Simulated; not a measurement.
System: HfO₂, space group Fm-3m (No. 225).

Structure:
```
CELL_PARAMETERS angstrom
0.00000 2.53550 2.53550
2.53550 0.00000 2.53550
2.53550 2.53550 0.00000
ATOMIC_POSITIONS crystal
Hf 0.00000 0.00000 0.00000
O 0.25000 0.25000 0.25000
O 0.75000 0.75000 0.75000
```

Method: infrared-active and silent optical phonons at the zone centre of an insulator with atoms at rest in the given cell, intensity summed over the level, zero macroscopic field, imaginary frequencies are negative; PAW. Level: PBE, no spin polarisation.

- wave cutoff: 420 eV
- k mesh: 8×8×8
- occupations: fixed
- pressure: 4 GPa

What does the calculation give for the infrared spectrum of the zone-centre phonons?

The strongest infrared line is at 232.1 cm⁻¹, the only infrared-active level.

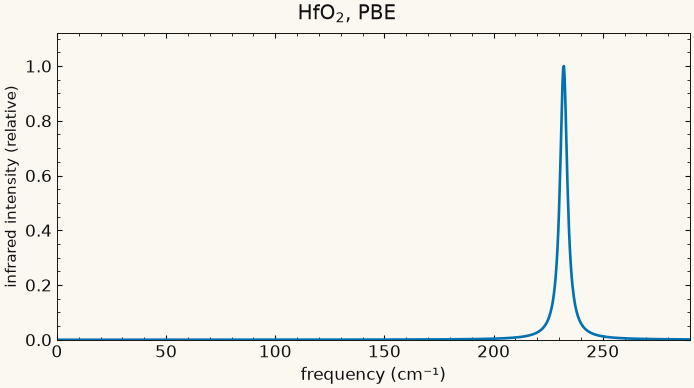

Lines are broadened by Lorentzians of 4 cm⁻¹ full width; the spectrum is scaled to its strongest line. These are zero-field (TO) frequencies; inactive modes don't show.

The PBE phonon run behind this took 43 s (wall time) on one thread of Arm Neoverse V1, with a peak memory of 0.57 GiB. The command was `dft run input.yaml --threads 1 --pin off --max-ram 3072MiB --backend cpu --events-out ev --progress --plain --runs-dir out`. The host was shared with other jobs. The program was a development build.
